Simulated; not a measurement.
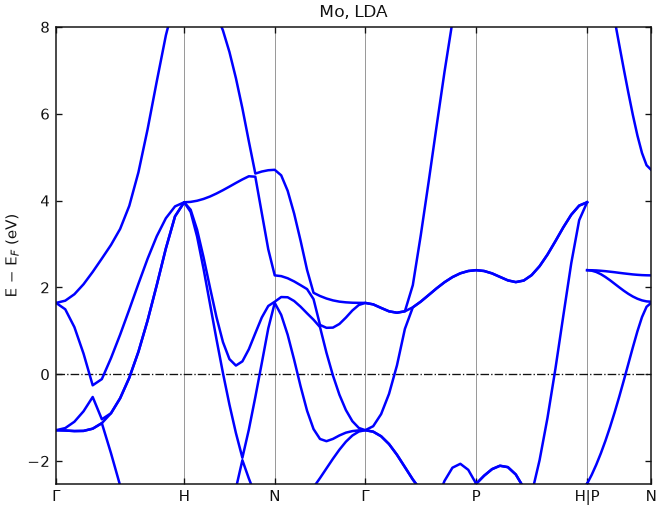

What does this figure show?

Band structure of bcc Mo, space group Im-3m, 1 atom in the primitive cell (cubic a = 3.168 Å). Method: LDA, built-in PAW, no spin polarisation, no spin-orbit coupling, 12×12×12 k mesh, 420 eV cutoff, Fermi-Dirac smearing of 0.05 eV. Energies are counted from the Fermi level.

A metal: bands cross the Fermi level along this path. At Γ the nearest levels lie 1.29 eV below and 1.65 eV above the Fermi level.

The PAW data sets were made with another functional. The cell is at −14 GPa in this functional. Bands are joined in order of energy, so crossings between the computed points show as kinks or gaps.

Cost: the LDA band structure behind this took 1.1 s of wall time on 2 threads of Arm Neoverse V1, with a peak memory of 0.25 GiB. The host was shared, and the program was a development build.
